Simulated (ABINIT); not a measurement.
## Run report: CaMg2Bi2, positron calculation (part 1 of 2)

The run: positron calculation of CaMg2Bi2 (P-3m1, 5 atoms in the cell). Method and program: Kohn-Sham DFT of a periodic cell, PBEsol, JTH PAW PBE v2.0, no spin polarisation (ABINIT 10.8.3).

The structure derives from an entry of the Crystallography Open Database.

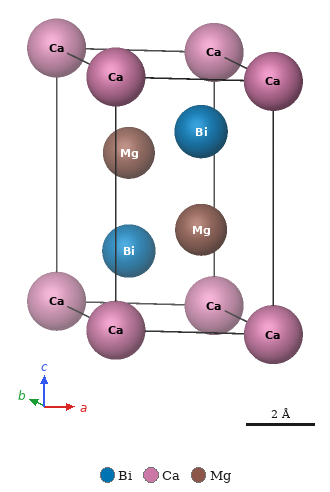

Fig. 1: The input geometry (spheres-only view of the cell of the calculation, seen slightly off an axis).

## Results in brief

```tsv
quantity	value
outcome	converged
space group (tolerance 0.01 Å)	P-3m1 (164)
electrons treated	60
free energy	−8390.8454 eV
positron lifetime (one of the program's estimates)	272.7 ps
Fermi energy	5.387 eV
gap on the k-point mesh	0.48 eV
pressure	−0.18 GPa
largest force (length of the vector)	0.154 eV/Å
hardware	1 thread of Intel Xeon @ 2.70GHz, 189 GiB of memory available, shared host
wall time	3.5 min
peak memory	0.21 GiB
```

## Remarks

Points of doubt noted for this run: PAW basis incomplete for positron. Spin–orbit coupling is left out, which matters for Bi.

## Input file
```
ndtset 2

pp_dirpath "./"
pseudos "Bi.GGA_PBE-JTH.xml, Ca.GGA_PBE-JTH.xml, Mg.GGA_PBE-JTH.xml"

acell 4.73 4.73 7.68 Angstrom
rprim
     1.0000000000     0.0000000000     0.0000000000
    -0.5000000000     0.8660254038     0.0000000000
     0.0000000000     0.0000000000     1.0000000000
ntypat 3
znucl 83 20 12
natom 5
typat 1 1 2 3 3
xred
            2/3            1/3   0.7578000000
            1/3            2/3   0.2422000000
            0.0            0.0            0.0
            2/3            1/3   0.3701000000
            1/3            2/3   0.6299000000

ecut 598.650497 eV
pawecutdg 44.0

ixc -116133

nstep 80

iomode 3
prteig 0
prtebands 0
prtwf 0

kptopt1 1
ngkpt1 5 5 3
nshiftk1 1
shiftk1 0.0 0.0 0.0
nband1 36
occopt1 3
tsmear1 0.00499791
tolvrs1 1.0e-10
prtden1 1

positron2 1
ixcpositron2 3
getden2 1
kptopt2 0
nkpt2 1
kpt2 0.0 0.0 0.0
nband2 1
occopt2 2
occ2 1.0
posocc2 1.0
toldfe2 1.0e-9
optforces2 0
optstress2 0
prtden2 0
```

Run as:
```bash
abinit run.abi > log 2>&1
```

## Log
```
.Version 10.8.3 of ABINIT
 DATASET    1 : space group P-3 m 1 (#164); Bravais hP (primitive hexag.)
================================================================================
 Values of the parameters that define the memory need for DATASET  1.
     intxc =       0    ionmov =       0      iscf =      17    lmnmax =      18
     lnmax =       6     mgfft =      64  mpssoang =       3    mqgrid =    4334
     natom =       5  nloc_mem =       2    nspden =       1   nspinor =       1
    nsppol =       1      nsym =      12    n1xccc =       1    ntypat =       3
    occopt =       3   xclevel =       2
       mpw =        4965          nfft =      102400          nkpt =          12
 PAW method is used; the additional fine FFT grid is defined by:
   mgfftf=        90    nfftf =    262440
================================================================================
================================================================================

 DATASET    2 : space group P-3 m 1 (#164); Bravais hP (primitive hexag.)
================================================================================
 Values of the parameters that define the memory need for DATASET  2.
     intxc =       0    ionmov =       0      iscf =      17    lmnmax =      18
     lnmax =       6     mgfft =      64  mpssoang =       3    mqgrid =    4334
     natom =       5  nloc_mem =       2    nspden =       1   nspinor =       1
    nsppol =       1      nsym =      12    n1xccc =       1    ntypat =       3
    occopt =       2   xclevel =       2
       mpw =        2464          nfft =      102400          nkpt =           1
 PAW method is used; the additional fine FFT grid is defined by:
   mgfftf=        90    nfftf =    262440
================================================================================
================================================================================

--------------------------------------------------------------------------------
------------- Echo of variables that govern the present computation ------------
--------------------------------------------------------------------------------
 -outvars: echo values of preprocessed input variables --------
            acell      8.9384045755E+00  8.9384045755E+00  1.4513096647E+01 Bohr
              amu      2.08980370E+02  4.00780000E+01  2.43050000E+01
             ecut      2.20000000E+01 Hartree
           getden1          0
           getden2          1
              ixc     -116133
      ixcpositron1          1
      ixcpositron2          3
           jdtset        1    2
           kptopt1          1
           kptopt2          0
         kptrlatt        5    0    0      0    5    0      0    0    3
          kptrlen1     4.35392899E+01
          kptrlen2     3.00000000E+01
            natom           5
            nband1         36
            nband2          1
           ndtset           2
            ngfft          40      40      64
          ngfftdg          54      54      90
             nkpt1         12
             nkpt2          1
            nstep          80
             nsym          12
           ntypat           3
           occopt1          3
           occopt2          2
        optforces1          2
        optforces2          0
        optstress1          1
        optstress2          0
        pawecutdg      4.40000000E+01 Hartree
         positron1          0
         positron2          1
           prtden1          1
           prtden2          0
        prtebands           0
           prteig           0
            prtwf           0
            rprim      1.0000000000E+00  0.0000000000E+00  0.0000000000E+00
                      -5.0000000000E-01  8.6602540380E-01  0.0000000000E+00
                       0.0000000000E+00  0.0000000000E+00  1.0000000000E+00
           shiftk1     0.00000000E+00  0.00000000E+00  0.00000000E+00
           shiftk2     5.00000000E-01  5.00000000E-01  5.00000000E-01
          spgroup         164
           toldfe1     0.00000000E+00 Hartree
           toldfe2     1.00000000E-09 Hartree
           tolvrs1     1.00000000E-10
           tolvrs2     0.00000000E+00
           tsmear1     4.99791000E-03 Hartree
           tsmear2     1.00000000E-02 Hartree
            typat      1  1  2  3  3
           useylm           1
           xangst      2.3650000000E+00  1.3654333867E+00  5.8199040000E+00
                       6.9145344426E-17  2.7308667733E+00  1.8600960000E+00
                       0.0000000000E+00  0.0000000000E+00  0.0000000000E+00
                       2.3650000000E+00  1.3654333867E+00  2.8423680000E+00
                       6.9145344426E-17  2.7308667733E+00  4.8376320000E+00
            xcart      4.4692022878E+00  2.5802951440E+00  1.0998024639E+01
                       1.3066576385E-16  5.1605902879E+00  3.5150720079E+00
                       0.0000000000E+00  0.0000000000E+00  0.0000000000E+00
                       4.4692022878E+00  2.5802951440E+00  5.3712970690E+00
                       1.3066576385E-16  5.1605902879E+00  9.1417995779E+00
             xred      6.6666666667E-01  3.3333333333E-01  7.5780000000E-01
                       3.3333333333E-01  6.6666666667E-01  2.4220000000E-01
                       0.0000000000E+00  0.0000000000E+00  0.0000000000E+00
                       6.6666666667E-01  3.3333333333E-01  3.7010000000E-01
                       3.3333333333E-01  6.6666666667E-01  6.2990000000E-01
            znucl       83.00000   20.00000   12.00000

================================================================================

 chkinp: Checking input parameters for consistency, jdtset=   1.

 chkinp: Checking input parameters for consistency, jdtset=   2.

================================================================================
== DATASET  1 ==================================================================

--- !DatasetInfo
iteration_state: {dtset: 1, }
dimensions: {natom: 5, nkpt: 12, mband: 36, nsppol: 1, nspinor: 1, nspden: 1, mpw: 4965, }
cutoff_energies: {ecut:  22.0, pawecutdg:  44.0, }
electrons: {nelect:   6.00000000E+01, charge:   0.00000000E+00, occopt:   3.00000000E+00, tsmear:   4.99791000E-03, }
meta: {optdriver: 0, ionmov: 0, optcell: 0, iscf: 17, paral_kgb: 0, }
...

 Real(R)+Recip(G) space primitive vectors, cartesian coordinates (Bohr,Bohr^-1):
 R(1)=  8.9384046  0.0000000  0.0000000  G(1)=  0.1118768  0.0645921  0.0000000
 R(2)= -4.4692023  7.7408854  0.0000000  G(2)=  0.0000000  0.1291842  0.0000000
 R(3)=  0.0000000  0.0000000 14.5130966  G(3)=  0.0000000  0.0000000  0.0689033
 Unit cell volume ucvol=  1.0041781E+03 bohr^3
 Angles (23,13,12)=  9.00000000E+01  9.00000000E+01  1.20000000E+02 degrees

 Coarse grid specifications (used for wave-functions):

 getcut: wavevector=  0.0000  0.0000  0.0000  ngfft=  40  40  64
         ecut(hartree)=     22.000   => boxcut(ratio)=   2.08854

 Fine grid specifications (used for densities):

 getcut: wavevector=  0.0000  0.0000  0.0000  ngfft=  54  54  90
         ecut(hartree)=     44.000   => boxcut(ratio)=   2.02368

--- Pseudopotential description ------------------------------------------------
- pspini: atom type   1  psp file is ./Bi.GGA_PBE-JTH.xml
 Pseudopotential format is: paw10
 basis_size (lnmax)=  6 (lmn_size= 18), orbitals=   0   0   1   1   2   2
 Spheres core radius: rc_sph= 2.41230754
 Shapefunction is BESSEL type: shapef(r,l)=aa(1,l)*jl(q(1,l)*r)+aa(2,l)*jl(q(2,l)*r)
 Radius for shape functions =  2.20555141
 Compensation charge density is not taken into account in XC energy/potential

- pspini: atom type   2  psp file is ./Ca.GGA_PBE-JTH.xml
 Pseudopotential format is: paw10
 basis_size (lnmax)=  6 (lmn_size= 18), orbitals=   0   0   1   1   2   2
 Spheres core radius: rc_sph= 1.91415326
 Shapefunction is SIN type: shapef(r)=[sin(pi*r/rshp)/(pi*r/rshp)]**2
 Radius for shape functions =  1.70813664
 Compensation charge density is not taken into account in XC energy/potential

- pspini: atom type   3  psp file is ./Mg.GGA_PBE-JTH.xml
 Pseudopotential format is: paw10
 basis_size (lnmax)=  4 (lmn_size=  8), orbitals=   0   0   1   1
 Spheres core radius: rc_sph= 1.90157919
 Shapefunction is SIN type: shapef(r)=[sin(pi*r/rshp)/(pi*r/rshp)]**2
 Radius for shape functions =  1.70710089
 Compensation charge density is not taken into account in XC energy/potential

   5.72119181E+03                                ecore*ucvol(ha*bohr**3)
--------------------------------------------------------------------------------

================================================================================

--- !BeginCycle
iteration_state: {dtset: 1, }
solver: {iscf: 17, nstep: 80, nline: 4, wfoptalg: 10, }
tolerances: {tolvrs: 1.00E-10, }
...

     iter   Etot(hartree)      deltaE(h)  residm     nres2
 ETOT  1  -303.40241879222    -3.034E+02 4.197E+00 1.209E+01
 ETOT  2  -308.39799207421    -4.996E+00 1.130E-01 1.089E+01
 ETOT  3  -308.37344381020     2.455E-02 2.438E-02 3.632E+00
 ETOT  4  -308.35936864665     1.408E-02 2.301E-02 2.914E-01
 ETOT  5  -308.35775874260     1.610E-03 6.997E-03 1.314E-02
 ETOT  6  -308.35787781857    -1.191E-04 4.369E-03 1.212E-02
 ETOT  7  -308.35786104466     1.677E-05 2.081E-03 3.461E-04
 ETOT  8  -308.35788299764    -2.195E-05 9.317E-04 1.623E-03
 ETOT  9  -308.35788343095    -4.333E-07 7.169E-04 1.143E-03
 ETOT 10  -308.35787913196     4.299E-06 2.322E-04 4.663E-05
 ETOT 11  -308.35787997857    -8.466E-07 2.359E-04 1.848E-05
 ETOT 12  -308.35788001239    -3.382E-08 1.759E-04 3.518E-06
 ETOT 13  -308.35788004801    -3.563E-08 1.586E-04 2.863E-06
 ETOT 14  -308.35788004569     2.326E-09 9.837E-05 2.252E-07
 ETOT 15  -308.35788004785    -2.164E-09 1.068E-04 4.150E-08
 ETOT 16  -308.35788004778     6.850E-11 6.663E-05 9.307E-09
 ETOT 17  -308.35788004780    -1.671E-11 6.932E-05 1.115E-09
 ETOT 18  -308.35788004780     5.286E-12 4.823E-05 9.138E-11

 At SCF step   18       nres2   =  9.14E-11 < tolvrs=  1.00E-10 =>converged.

 Cartesian components of stress tensor (hartree/bohr^3)
  sigma(1 1)=  1.69599383E-07  sigma(3 2)=  0.00000000E+00
  sigma(2 2)=  1.69599179E-07  sigma(3 1)=  0.00000000E+00
  sigma(3 3)=  1.75686826E-05  sigma(2 1)=  0.00000000E+00

--- !ResultsGS
iteration_state: {dtset: 1, }
comment   : Summary of ground state results
lattice_vectors:
- [  8.9384046,   0.0000000,   0.0000000, ]
- [ -4.4692023,   7.7408854,   0.0000000, ]
- [  0.0000000,   0.0000000,  14.5130966, ]
lattice_lengths: [   8.93840,    8.93840,   14.51310, ]
lattice_angles: [ 90.000,  90.000, 120.000, ] # degrees, (23, 13, 12)
lattice_volume:   1.0041781E+03
convergence: {deltae:  5.286E-12, res2:  9.138E-11, residm:  4.823E-05, diffor: null, }
etotal    :  -3.08357880E+02
entropy   :   0.00000000E+00
fermie    :   1.97972620E-01
cartesian_stress_tensor: # hartree/bohr^3
- [  1.69599383E-07,   0.00000000E+00,   0.00000000E+00, ]
- [  0.00000000E+00,   1.69599179E-07,   0.00000000E+00, ]
- [  0.00000000E+00,   0.00000000E+00,   1.75686826E-05, ]
pressure_GPa:  -1.7562E-01
xred      :
- [  6.6667E-01,   3.3333E-01,   7.5780E-01, Bi]
- [  3.3333E-01,   6.6667E-01,   2.4220E-01, Bi]
- [  0.0000E+00,   0.0000E+00,   0.0000E+00, Ca]
- [  6.6667E-01,   3.3333E-01,   3.7010E-01, Mg]
- [  3.3333E-01,   6.6667E-01,   6.2990E-01, Mg]
cartesian_forces: # hartree/bohr
- [  9.63982402E-29,   5.56555499E-29,   2.99531306E-03, ]
- [  9.63982402E-29,   5.56555499E-29,  -2.99531306E-03, ]
- [  9.63982402E-29,   5.56555499E-29,   1.51788304E-19, ]
- [  9.63982402E-29,  -2.22622200E-28,   5.96534288E-04, ]
- [ -3.85592961E-28,   5.56555499E-29,  -5.96534288E-04, ]
force_length_stats: {min:   1.51788304E-19, max:   2.99531306E-03, mean:   1.43673894E-03, }
...

 Integrated electronic density in atomic spheres:
 ------------------------------------------------
 Atom  Sphere_radius  Integrated_density
    1        2.41231         12.33650549
    2        2.41231         12.33650549
    3        1.91415          7.38894982
    4        1.90158          8.20236044
    5        1.90158          8.20236044

================================================================================

 ----iterations are completed or convergence reached----

 Mean square residual over all n,k,spin=   50.431E-08; max=  48.234E-06
 reduced coordinates (array xred) for    5 atoms
       0.666666666667      0.333333333333      0.757800000000
       0.333333333333      0.666666666667      0.242200000000
       0.000000000000      0.000000000000      0.000000000000
       0.666666666667      0.333333333333      0.370100000000
       0.333333333333      0.666666666667      0.629900000000
 rms dE/dt=  1.6185E-02; max dE/dt=  4.3471E-02; dE/dt below (all hartree)
    1       0.000000000000      0.000000000000     -0.043471267864
    2       0.000000000000      0.000000000000      0.043471267864
    3       0.000000000000      0.000000000000      0.000000000000
    4       0.000000000000      0.000000000000     -0.008657559776
    5       0.000000000000     -0.000000000000      0.008657559776

 cartesian coordinates (angstrom) at end:
    1      2.36500000000000     1.36543338665800     5.81990400000000
    2      0.00000000000000     2.73086677331600     1.86009600000000
    3      0.00000000000000     0.00000000000000     0.00000000000000
    4      2.36500000000000     1.36543338665800     2.84236800000000
    5      0.00000000000000     2.73086677331600     4.83763200000000

 cartesian forces (hartree/bohr) at end:
    1      0.00000000000000     0.00000000000000     0.00299531305558
    2      0.00000000000000     0.00000000000000    -0.00299531305558
    3      0.00000000000000     0.00000000000000     0.00000000000000
    4      0.00000000000000    -0.00000000000000     0.00059653428810
    5     -0.00000000000000     0.00000000000000    -0.00059653428810
 frms,max,avg= 1.1152132E-03 2.9953131E-03   0.000E+00  0.000E+00  0.000E+00 h/b
```
